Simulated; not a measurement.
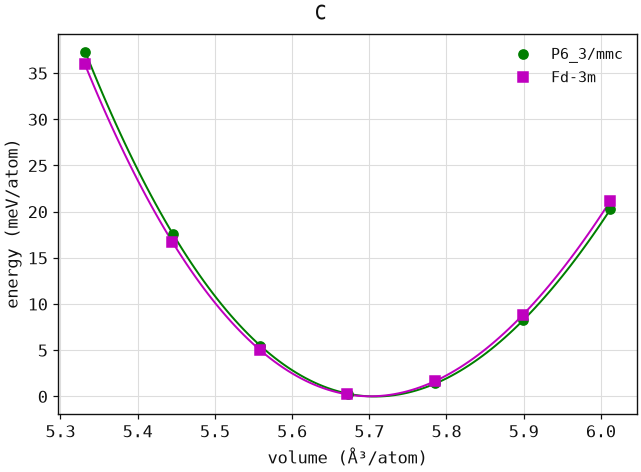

The figure shows the energy against volume, with one curve for each structure, for C. Each energy curve has its own zero, so the curves don't rank the structures.

Method: plane-wave DFT, no spin polarisation; energies at scaled volumes of the given cell, shape and fractions fixed, counted from the fit's minimum, third-order Birch-Murnaghan fit. Level: PBE.

- occupations: Fermi–Dirac
- smearing width: 0.05 eV
- wave cutoff: 612.3 eV
- density cutoff: 6123 eV

Settings that differ: P6_3/mmc: k mesh 12×12×4, potentials SSSP-efficiency-PAW; Fd-3m: k mesh 13×13×13, potentials SSSP-precision-PAW.

Limits of the calculation: the atomic fractions, and in a volume scan the shape, are frozen while scaling, which makes layered, chain and framework solids too stiff.

The computed values:

P6_3/mmc:
```tsv
volume (Å³/atom)	energy (meV/atom)
5.3317	37.32
5.4452	17.61
5.5586	5.49
5.6720	0.30
5.7855	1.41
5.8989	8.26
6.0124	20.33
```

Fd-3m:
```tsv
volume (Å³/atom)	energy (meV/atom)
5.3315	36.04
5.4450	16.76
5.5584	5.04
5.6718	0.21
5.7853	1.64
5.8987	8.78
6.0122	21.11
```

Of two timed runs behind this (PBE equation of state; inputs of 2 to 8 atoms), the shorter took 6.5 s of wall time and the longer 12 s, on 2 threads of Intel Xeon 6975P-C (Granite Rapids) or Intel Xeon Platinum 8259CL (Skylake/Cascade Lake). The hosts were shared, and the program was a development build.
